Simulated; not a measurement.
**CdSe: density, localisation and related maps**

```
Cd Se
1.0
     5.74792    0.00000    0.00000
     0.00000    5.74792    0.00000
     0.00000    0.00000    5.74792
Cd Se
4 4
Direct
  0.00000 0.00000 0.00000
  0.50000 0.50000 0.00000
  0.50000 0.00000 0.50000
  0.00000 0.50000 0.50000
  0.50000 0.00000 0.00000
  0.00000 0.50000 0.00000
  0.00000 0.00000 0.50000
  0.50000 0.50000 0.50000
```

Space group Fm-3m; a cell that goes back to a database of computed crystals (as listed there, or changed since), not necessarily the ambient phase.

Method: Kohn-Sham DFT of a periodic cell, PBE, spin-orbit coupling, built-in PAW.

Core electrons are frozen (PAW), and the valence fields are smoothed inside the atomic spheres.

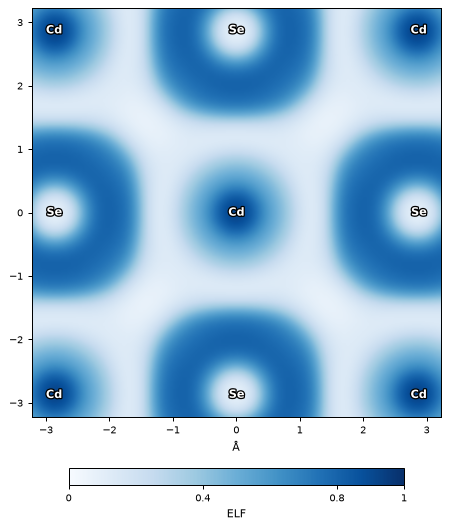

Figure 1. Electron localisation function on the (100) plane of the conventional cell.

> Interpret the plot.

- The plane passes through Cd and Se nuclei.
- Cd–Se (2.87 Å): the ELF is about 0.30 at the midpoint and 0.15 at its lowest between the atoms.
- The features right at Cd lie inside the PAW spheres, where the map follows smoothed inner orbitals and isn't to be read closely.

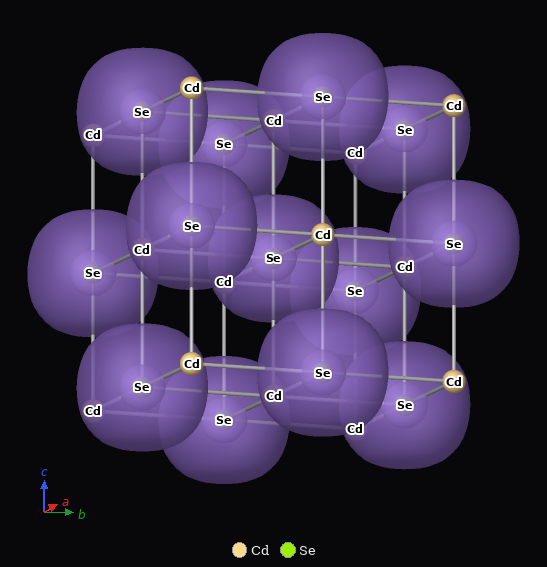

Figure 2. Isosurface of the electron localisation function at 0.55 (purple), seen at an oblique angle. Core shells and regions of very low density are left out. Sticks mark near contacts.

> Describe the localisation domains.

The ELF exceeds this value in four regions wrapped around Se (the valence shell of each), counted in one cell of 8 atoms. Regions shared between cells count once.

> Does the calculation give a band gap?

It is metallic or semimetallic at this level of theory: no gap opens.

Time and hardware: the PBE band structure with spin-orbit coupling behind this (2 atoms in its input) took 17 s on 2 threads of Arm Neoverse V1, with a peak memory of 0.58 GiB. The command was `dft run input.yaml --threads 2 --pin off --max-ram 5632MiB --backend cpu --events-out ev --progress --plain --runs-dir out`. The host was shared, so the time is rough. The program was a development build.
